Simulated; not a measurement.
# Geometry relaxation, with input and output: GeSe2

- system: GeSe2 (6 atoms in the cell)
- method: DFT PBE, scalar-relativistic, plane waves, PAW, no spin polarisation

The structure was made by swapping elements on the sites of another compound; it need not be a known phase. It belongs to a series of runs on one base structure; here: S -> Se on all its sites, cell and atoms relaxed.

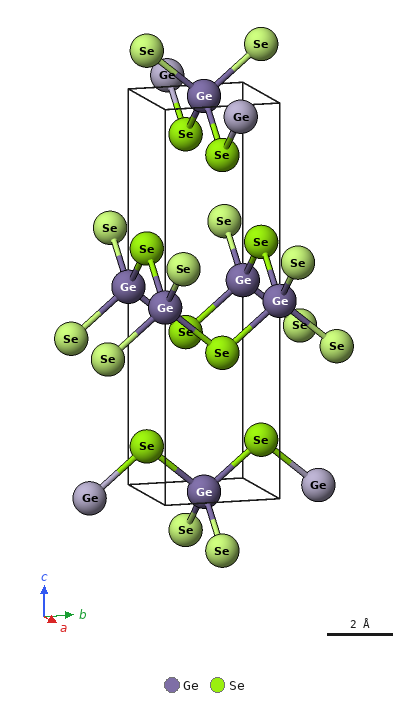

Fig. 1: The input geometry (ball-and-stick view of the cell of the calculation, seen slightly off an axis; neighbours outside the cell are drawn fainter). Near neighbours in the crystal (not all of them lie inside the picture): Ge has 4 Se at 2.41 Å; Se has 2 Ge at 2.41 Å.

## Input file
```yaml
crystal:
  lattice:
    - [3.7249406528, 0.0, 0.0]
    - [0.0, 3.7249406528, 0.0]
    - [0.0, 0.0, 12.47478133]
  atoms:
    - { symbol: Ge, position: [0.0, 0.0, 0.5] }
    - { symbol: Ge, position: [0.5, 0.5, 0.0] }
    - { symbol: Se, position: [0.0, 0.5, 0.8771032948] }
    - { symbol: Se, position: [0.0, 0.5, 0.3771032948] }
    - { symbol: Se, position: [0.5, 0.0, 0.6228967052] }
    - { symbol: Se, position: [0.5, 0.0, 0.1228967052] }
basis:
  ecutwfc: 420
kpoints:
  mp_grid: { grid: [10, 10, 4] }
hamiltonian:
  xc: pbe
scf:
  occupations: { method: gaussian, width: 0.01 }
output:
  forces: true
  stress: true
  eigenvalues: true
relax:
  adjacent_minimum: "off"
  f_tol: 0.01
  max_steps: 60
  cell: { stress_tol: 0.1 }
```

Machine: 1 thread of Arm Neoverse N1, 98 GiB of memory available, shared host.

Launched with:
```bash
dft run input.yaml --threads 1 --pin off --max-ram 2560MiB --backend cpu --events-out ev --progress --plain --runs-dir out
```

## Log
```
Engine: dft, aarch64-unknown-linux-gnu
Pseudopotentials: kind: paw
Pseudopotential: Ge, paw, valence charge 14, recommended cutoff 420 eV (normal), Ge.paw
Pseudopotential: Se, paw, valence charge 16, recommended cutoff 420 eV (normal), Se.paw
Functional definition: PBE
  parameter kappa = 0.804
  parameter beta = 0.06672455060314922
  exchange = pbe_x(kappa = kappa, mu = beta*pi^2/3)
  correlation = pbe_c(beta = beta)
Crystal: 6 atoms, lattice volume = 173.090 Å³
Basis set: ecut = 420 eV, 3361 PW (Γ), exchange–correlation on 50×50×180 points (8 copies of the dense FFT grid, shifted against one another)
Bands: 56, of which v1, the nominal top of the filled ones, is band 46 counted from 1 (45 counted from 0)
Symmetry: 16 space group operations
Space group: P42/nmc (ITA 137), of the structure as read, at distance tolerance 5.6e-5 Å
k-points: 63 of 400
Non-local potential: Ge, projectors of the file, l = 0: 2, l = 1: 2, l = 2: 3, l = 3: 1
Non-local potential: Se, projectors of the file, l = 0: 2, l = 1: 2, l = 2: 3, l = 3: 1
PAW form: soft (Blöchl's): semilocal exchange-correlation on the pseudo side does not see the compensation charge
PAW one-centre angular grid: Ge, 590 points (default); XC on 64 Gauss nodes
PAW one-centre angular grid: Se, 590 points (default); XC on 64 Gauss nodes
Initial density: superposition of atomic densities (neutral atoms: chi_scale 0, normalization atom), corrected by the library's trained network
Initial wavefunctions: pseudopotential atomic-orbital guess
Functional: x = pbe(κ = 0.804, μ = 0.2195149727645171), c = pbe(β = 0.06672455060314922)
SCF iter   1: F=—  HF=-30467.567951 eV  |F-HF|=—  |Δ(HF+E_count)|=         —  Δρ=1.51e-3  dr2=3.71e-3  ethr=1.77e-3  ⟨swp⟩=6.1  Hψ=13069  notcnv=0
preconditioner: auto → Resta (q_TF=auto, 2.456 Å⁻¹)  ε∞=3.5  [insulator: Δε(μ)=0.136 eV  Ē_g=10.006 eV  σ=0.010 eV  W_gap=1.00  n_scr=48 (ndim 8)  ℏωp=16.0 eV  f_vac=0.162  D(μ)=0.00/eV (n_scr^D=0)  ε∞_Penn≈3.5]
SCF iter   2: F=—  HF=-30467.566969 eV  |F-HF|=—  |Δ(HF+E_count)|=   9.82e-4  Δρ=7.01e-4  dr2=8.35e-4  ethr=4.03e-6  ⟨swp⟩=2.0  Hψ=6167  notcnv=0  defer=200
SCF iter   3: F=—  HF=-30467.567286 eV  |F-HF|=—  |Δ(HF+E_count)|=   3.17e-4  Δρ=2.94e-4  dr2=1.27e-4  ethr=9.08e-7  ⟨swp⟩=2.0  Hψ=5396  notcnv=0  defer=200
SCF iter   4: F=—  HF=-30467.567260 eV  |F-HF|=—  |Δ(HF+E_count)|=   2.58e-5  Δρ=1.09e-4  dr2=2.41e-5  ethr=1.38e-7  ⟨swp⟩=2.0  Hψ=4925  notcnv=0  defer=200
SCF iter   5: F=—  HF=-30467.567287 eV  |F-HF|=—  |Δ(HF+E_count)|=   2.77e-5  Δρ=3.47e-5  dr2=2.48e-6  ethr=2.62e-8  ⟨swp⟩=3.0  Hψ=6226  notcnv=0  defer=200
SCF iter   6: F=—  HF=-30467.567290 eV  |F-HF|=—  |Δ(HF+E_count)|=   2.60e-6  Δρ=1.33e-5  dr2=3.03e-7  ethr=2.70e-9  ⟨swp⟩=2.0  Hψ=6136  notcnv=0  defer=200
SCF iter   7: F=-30467.567290 eV  HF=-30467.567290 eV  |F-HF|=5.22e-8  |Δ(HF+E_count)|=   1.36e-7  Δρ=4.50e-6  dr2=2.95e-8  ethr=1.09e-10  ⟨swp⟩=8.6  Hψ=15327  notcnv=0
SCF 1 converged in 7 iterations: F = -30467.567290 eV  dr2 = 2.95e-8
  greatest PAW one-centre occupation: 1.000 electrons in one spin orbital (limit 2), on the Se atom at site 5 (counted from 0), in its partial waves of l = 2
relax step   1: F+E_penalty+E_count = -30467.56729024 eV  Δ(F+E_penalty+E_count) = +0.000e0 eV  max|allowed force component| = 7.000e-4 eV/Å  Δτ_max = 0.0000 Å  P = -0.004 GPa  Ω = 173.090 Å³  (7 SCF iters, dr2 threshold 1.00e-7 eV, accepted)
Initial density: handed on by an earlier stage of this run
Initial wavefunctions: pseudopotential atomic-orbital guess (no wavefunctions were taken with the density)
iter 1 solved again at ethr=8.84e-8 eV; its pass at ethr=3.10e-3 eV (dr2=8.13e-5 eV) is discarded
SCF iter   1: F=—  HF=-30467.567280 eV  |F-HF|=—  |Δ(HF+E_count)|=         —  Δρ=4.51e-6  dr2=2.83e-8  ethr=8.84e-8  ⟨swp⟩=3.1  Hψ=21402  notcnv=0
preconditioner: auto → Resta (q_TF=auto, 2.456 Å⁻¹)  ε∞=3.6  [insulator: Δε(μ)=0.114 eV  Ē_g=9.998 eV  σ=0.010 eV  W_gap=1.00  n_scr=48 (ndim 8)  ℏωp=16.0 eV  f_vac=0.164  D(μ)=0.00/eV (n_scr^D=0)  ε∞_Penn≈3.6]
SCF iter   2: F=—  HF=-30467.567290 eV  |F-HF|=—  |Δ(HF+E_count)|=   1.06e-5  Δρ=2.60e-6  dr2=1.26e-8  ethr=3.08e-11  ⟨swp⟩=2.1  Hψ=6273  notcnv=0
SCF iter   3: F=—  HF=-30467.567290 eV  |F-HF|=—  |Δ(HF+E_count)|=   2.82e-8  Δρ=1.05e-6  dr2=2.46e-9  ethr=1.37e-11  ⟨swp⟩=2.0  Hψ=4486  notcnv=0
SCF iter   4: F=-30467.567290 eV  HF=-30467.567290 eV  |F-HF|=1.09e-10  |Δ(HF+E_count)|=   5.34e-9  Δρ=3.10e-7  dr2=2.03e-10  ethr=1.00e-12  ⟨swp⟩=3.0  Hψ=14259  notcnv=0
SCF 2 converged in 4 iterations: F = -30467.567290 eV  dr2 = 2.03e-10
  greatest PAW one-centre occupation: 1.000 electrons in one spin orbital (limit 2), on the Se atom at site 4 (counted from 0), in its partial waves of l = 2
relax step   2: F+E_penalty+E_count = -30467.56729025 eV  Δ(F+E_penalty+E_count) = -1.530e-8 eV  max|allowed force component| = 6.868e-4 eV/Å  Δτ_max = 0.0000 Å  P = -0.004 GPa  Ω = 173.090 Å³  stress off target by 1.12e-2 GPa  SCF on the basis re-selected at this cell (its energy is not comparable with the rows above)  (4 SCF iters)
```

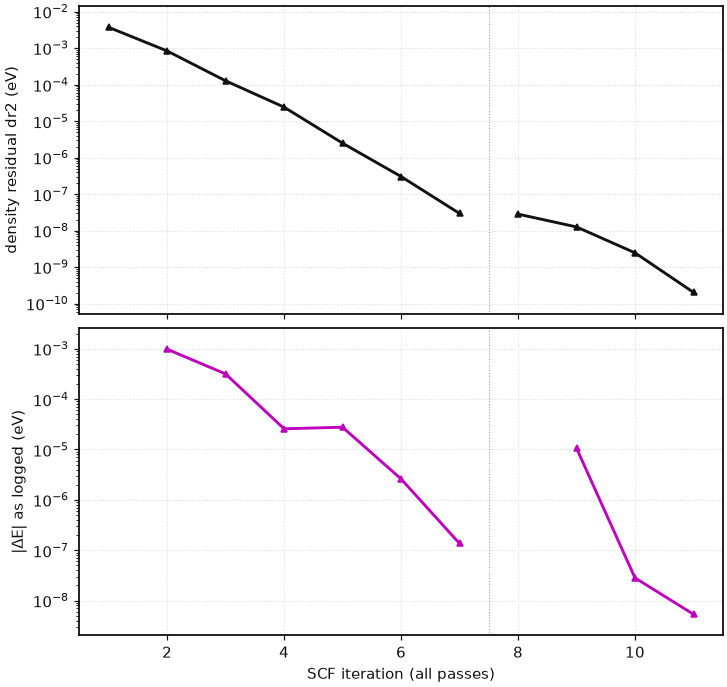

Fig. 2: Convergence of the self-consistent field: density residual dr2 and size of the energy change against the SCF iteration. The dotted lines part the SCF passes of the relaxation: geometry steps, rejected trials and re-solves on a re-selected basis. The passes take 7 and 4 iterations.

```
basis re-selected at this cell: Δ(F+E_penalty+E_count) = -1.530e-8 eV, ΔP = -0.000 GPa vs the last step (what re-selecting the basis moved, of the pressure what is left beyond the Pulay correction that the steps carried, after the strain that the cell walked since its last selection, with what the two solves' SCF thresholds leave and, on support functions, any second-order correction that the steps lacked; it is no measure of the basis error at this ecutwfc). This SCF's stress stands 1.12e-2 GPa from its target on what of the cell is left free (relax.cell.stress_tol is 1.00e-1 GPa) and its largest allowed force component is 6.87e-4 eV/Å (relax.f_tol is 1.00e-2 eV/Å): within both
SCF converged after 4 iterations
Free energy (F): -30467.567290 eV
Harris-Foulkes:  -30467.567290 eV  (|F-HF|=1.09e-10)
Internal energy: -30467.567290 eV  (E = F + TS)
E sigma→0 (E₀):  -30467.567290 eV
Fermi energy:    5.907365 eV
--- Per-component energies (eV) ---
  E_band       = -2056.683162
  E_kinetic    = 691.793191
  E_local      = -16635.028156  (includes V_loc(G=0)·N_el)
  E_nonlocal   = -1543.483740
  E_hartree    = 7850.645999
  E_xc         = -564.792477
  E_vxc        = -517.535195  (∫ρ·V_xc dr)
  E_paw        = -11687.149398  (= ΣΔE_a)
  E_vpaw       = 246.280938  (= ΣTr[D̂ρ^β])
  E_aug_tail   = -0.001732  (compensation charges beyond the density's cutoff)
  E_ewald      = -8579.550977
  E_smearing   = -0.000000  (= −TS)
  E_closure    = -0.000000  (closes the sum)
  Σ components = -30467.567290   (vs F -30467.567290, Δ=0.00e0)
--- Forces (eV/Å), atoms counted from 1 ---
  atom   1  Ge     0.00000000     0.00000000     0.00000000
  atom   2  Ge     0.00000000     0.00000000    -0.00000000
  atom   3  Se    -0.00000000     0.00000000    -0.00068676
  atom   4  Se     0.00000000     0.00000000    -0.00068676
  atom   5  Se     0.00000000     0.00000000     0.00068676
  atom   6  Se     0.00000000     0.00000000     0.00068676
  max |Σ_I F_I| component: 0.00e0 eV/Å
--- Stress (GPa, compression-positive) ---
        0.000045       0.000000       0.000000
        0.000000       0.000045       0.000000
        0.000000       0.000000      -0.011233
  P = ⅓ Tr σ = -0.0037 GPa (-0.037 kbar)
--- Band table (eV; the first three rows and the last of 63) ---
  k-point 0: bands = ["-41.7658", "-41.7658", "-41.7658", "-41.7658", "-41.7643", "-41.7643", "-41.7643", "-41.7643", "-41.5891", "-41.5891", "-41.5890", "-41.5890", "-41.5461", "-41.5461", "-41.5460", "-41.5460", "-41.5045", "-41.5045", "-41.5045", "-41.5045", "-19.4846", "-19.4846", "-19.4807", "-19.4807", "-19.4807", "-19.4807", "-19.4679", "-19.4679", "-19.4391", "-19.4391", "-8.6211", "-8.5179", "-7.1886", "-6.9812", "-1.1838", "-0.6644", "2.8525", "2.8525", "2.9534", "2.9534", "3.0301", "4.3888", "5.3010", "5.3010", "5.5723", "5.5723", "5.9635", "7.1158", "7.2966", "7.3489", "10.5313", "10.5313", "10.8492", "11.0364", "11.0364", "11.6955"]
  k-point 1: bands = ["-41.7658", "-41.7658", "-41.7658", "-41.7658", "-41.7643", "-41.7643", "-41.7643", "-41.7643", "-41.5891", "-41.5891", "-41.5890", "-41.5890", "-41.5461", "-41.5461", "-41.5460", "-41.5460", "-41.5045", "-41.5045", "-41.5045", "-41.5045", "-19.4846", "-19.4846", "-19.4807", "-19.4807", "-19.4807", "-19.4807", "-19.4679", "-19.4679", "-19.4391", "-19.4391", "-8.6074", "-8.5347", "-7.1571", "-7.0107", "-1.1155", "-0.7502", "2.8582", "2.8582", "2.9468", "2.9468", "3.1949", "4.1175", "5.3231", "5.3231", "5.5490", "5.5490", "6.2079", "6.9753", "7.3122", "7.3605", "10.5884", "10.5884", "10.9184", "10.9737", "10.9737", "11.4838"]
  k-point 2: bands = ["-41.7658", "-41.7658", "-41.7658", "-41.7658", "-41.7643", "-41.7643", "-41.7643", "-41.7643", "-41.5891", "-41.5891", "-41.5890", "-41.5890", "-41.5461", "-41.5461", "-41.5460", "-41.5460", "-41.5045", "-41.5045", "-41.5045", "-41.5045", "-19.4846", "-19.4846", "-19.4807", "-19.4807", "-19.4807", "-19.4807", "-19.4679", "-19.4679", "-19.4391", "-19.4391", "-8.5725", "-8.5725", "-7.0830", "-7.0830", "-0.9413", "-0.9413", "2.8649", "2.8649", "2.9392", "2.9392", "3.6153", "3.6153", "5.3511", "5.3511", "5.5198", "5.5198", "6.6359", "6.6359", "7.3452", "7.3452", "10.6751", "10.6751", "10.8814", "10.8814", "11.1397", "11.1397"]
  k-point 62: bands = ["-41.7662", "-41.7662", "-41.7658", "-41.7658", "-41.7635", "-41.7635", "-41.7635", "-41.7635", "-41.5894", "-41.5894", "-41.5894", "-41.5894", "-41.5463", "-41.5463", "-41.5460", "-41.5460", "-41.5037", "-41.5037", "-41.5037", "-41.5037", "-19.4914", "-19.4914", "-19.4914", "-19.4914", "-19.4625", "-19.4625", "-19.4576", "-19.4576", "-19.4459", "-19.4459", "-6.5716", "-6.5716", "-6.5716", "-6.5716", "-3.4828", "-3.4828", "0.8617", "0.8617", "2.5680", "2.5680", "2.5680", "2.5680", "3.1320", "3.1320", "4.0539", "4.0539", "6.9829", "6.9829", "8.6447", "8.6447", "8.6447", "8.6447", "11.2741", "11.2741", "13.3149", "13.3149"]
--- Relaxed structure (1 steps of the walk, 1 accepted, 1 SCFs on fresh bases) ---
  F+E_penalty+E_count = -30467.56729025 eV   max|allowed force component| = 6.868e-4 eV/Å   (the final SCF, on the basis selected at the relaxed cell)
  cell:  # Å, volume = 173.0899 Å³
    - [3.7249406528, 0.0, 0.0]
    - [0.0, 3.7249406528, 0.0]
    - [0.0, 0.0, 12.47478133]
  atoms:
    - { symbol: Ge, position: [0.0, 0.0, 0.5] }
    - { symbol: Ge, position: [0.5000000000000001, 0.5000000000000001, 0.0] }
    - { symbol: Se, position: [0.0, 0.5000000000000001, 0.8771032948] }
    - { symbol: Se, position: [0.0, 0.5000000000000001, 0.3771032948] }
    - { symbol: Se, position: [0.5000000000000001, 0.0, 0.6228967052] }
    - { symbol: Se, position: [0.5000000000000001, 0.0, 0.1228967052] }
```

## Trajectory as extended XYZ (Å, eV, eV/Å), 2 frames, from step=1 to step=2
```
6
Lattice="3.7249 0.0000 0.0000 0.0000 3.7249 0.0000 0.0000 0.0000 12.4748" Properties=species:S:1:pos:R:3:forces:R:3 step=1 energy=-30467.56729 pressure_GPa=-0.00
Ge    0.0000    0.0000    6.2374    0.0000   0.0000   0.0000
Ge    1.8625    1.8625    0.0000    0.0000   0.0000   0.0000
Se    0.0000    1.8625   10.9417    0.0000   0.0000  -0.0007
Se    0.0000    1.8625    4.7043    0.0000   0.0000  -0.0007
Se    1.8625    0.0000    7.7705    0.0000   0.0000   0.0007
Se    1.8625    0.0000    1.5331    0.0000   0.0000   0.0007
6
Lattice="3.7249 0.0000 0.0000 0.0000 3.7249 0.0000 0.0000 0.0000 12.4748" Properties=species:S:1:pos:R:3:forces:R:3 step=2 energy=-30467.56729 pressure_GPa=-0.00
Ge    0.0000    0.0000    6.2374    0.0000   0.0000   0.0000
Ge    1.8625    1.8625    0.0000    0.0000   0.0000   0.0000
Se    0.0000    1.8625   10.9417    0.0000   0.0000  -0.0007
Se    0.0000    1.8625    4.7043    0.0000   0.0000  -0.0007
Se    1.8625    0.0000    7.7705    0.0000   0.0000   0.0007
Se    1.8625    0.0000    1.5331    0.0000   0.0000   0.0007
```

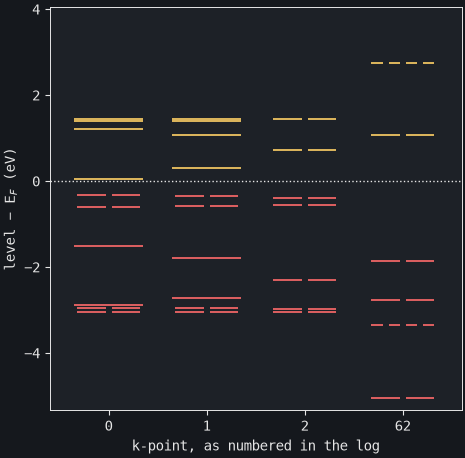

Fig. 3: Kohn–Sham levels near the Fermi level (dotted) at the few k-points that the log prints; levels within 0.02 eV of each other stand side by side. Among these points the highest filled and lowest empty levels are 0.39 eV apart; the gap on the full mesh, 0.11 eV, has an edge at a point that isn't printed.

## Key numbers

| quantity | value |
| --- | --- |
| outcome | converged |
| space group (tolerance 0.01 Å) | P4₂/nmc (137) |
| electrons treated | 92 |
| free energy | −30467.5673 eV |
| Fermi energy | 5.907 eV |
| gap on the k-point mesh | 0.11 eV |
| pressure | 0.00 GPa |
| final volume | 173.09 Å³ |
| largest force (length of the vector) at the end | 0.001 eV/Å |
| final cell | a = 3.725 Å, b = 3.725 Å, c = 12.475 Å, α = 90.00°, β = 90.00°, γ = 90.00° |
| wall time | 2.2 min |
| peak memory | 0.68 GiB |
